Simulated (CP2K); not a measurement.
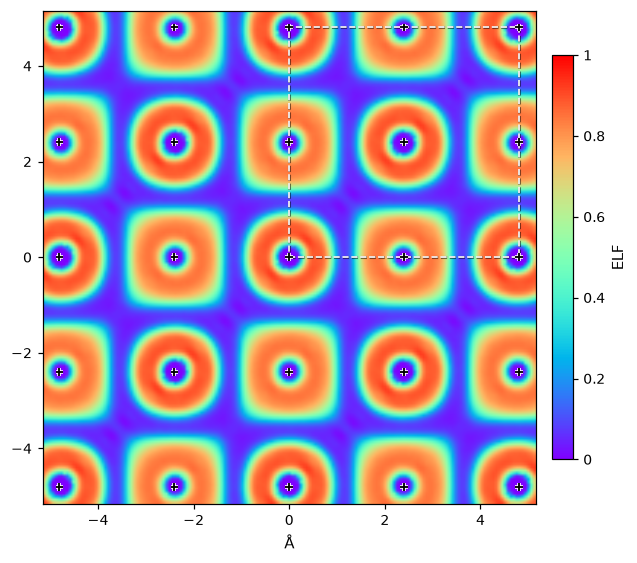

The electron localisation function on a plane through atoms (crosses mark nuclei in the plane).

Method: Kohn-Sham DFT of a periodic cell, PBEsol, GTH-PBE with UZH-TZVP basis in CP2K.

Candidates:
A. CaO, a = 4.81 Å, b = 4.81 Å, c = 4.81 Å, α = 90.00°, β = 90.00°, γ = 90.00°. Space group Fm-3m; a cell that goes back to a database of computed crystals (as listed there, or changed since), not necessarily the ambient phase.
B. CdO, a = 4.70 Å, b = 4.70 Å, c = 4.70 Å, α = 90.00°, β = 90.00°, γ = 90.00°. Space group Fm-3m.
C. MoS₂, a = 3.17 Å, b = 3.17 Å, c = 12.32 Å, α = 90.00°, β = 90.00°, γ = 120.00°. Space group P6₃/mmc.

**Which system is this?**

Candidate A: CaO on the (100) plane of the conventional cell, which holds Ca and O. Ca–O (2.40 Å): the ELF is about 0.10 at the midpoint (an ionic contact with no shared pair).

Time and hardware: 3 timed runs behind this (PBEsol single point; inputs of 2 to 6 atoms) took 29 to 60 s of wall time each, on 1 to 4 threads or MPI ranks of Arm Neoverse V1 or Arm Neoverse V2. The hosts were shared with other jobs, which can slow a run.
